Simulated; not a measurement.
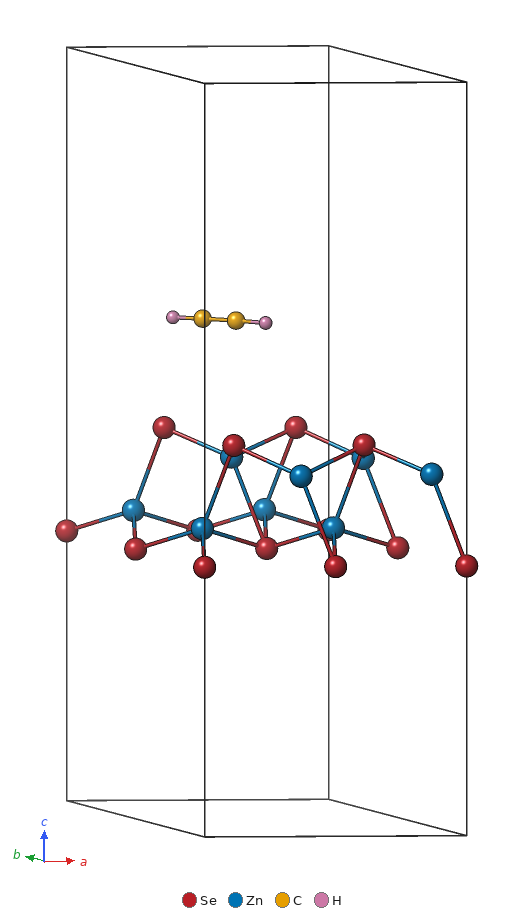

The figure gives a ball-and-stick picture of the atoms, viewed from the side at a slight tilt. The wireframe shows the simulation cell. Finite groups of bonded atoms are drawn whole.

Zn$_{4}$HCSe$_{4}$, a = 8.00 Å, b = 8.00 Å, c = 23.29 Å, α = 90.00°, β = 90.00°, γ = 120.00°.

Setup: DFT PBE+D3(BJ), scalar-relativistic, plane waves, PAW; a cutoff energy of 420 eV, 2×2×1 k-mesh, Gaussian smearing of 0.05 eV, no spin polarisation.

> What is the band gap, if any?

A semiconductor at this level, with a gap of 1.67 eV on the k-mesh (the true edges may lie between mesh points, so the gap can be somewhat smaller).

Origin of the cell: a structure as deposited in the Crystallography Open Database, from which, or from its relaxed cell, a slab was cut and an adsorbate added. The atoms were relaxed in a fixed cell with DFT PBE+D3(BJ), scalar-relativistic, plane waves, PAW, but for eight held in place.

The PBE+D3(BJ) relaxation behind this (20 atoms in its input) needed 17 min (wall time) on 4 threads of Intel Xeon at 2.5 GHz (Skylake/Cascade Lake), with a peak memory of 3.5 GiB. The host was shared, so the time is rough. The program was a development build.
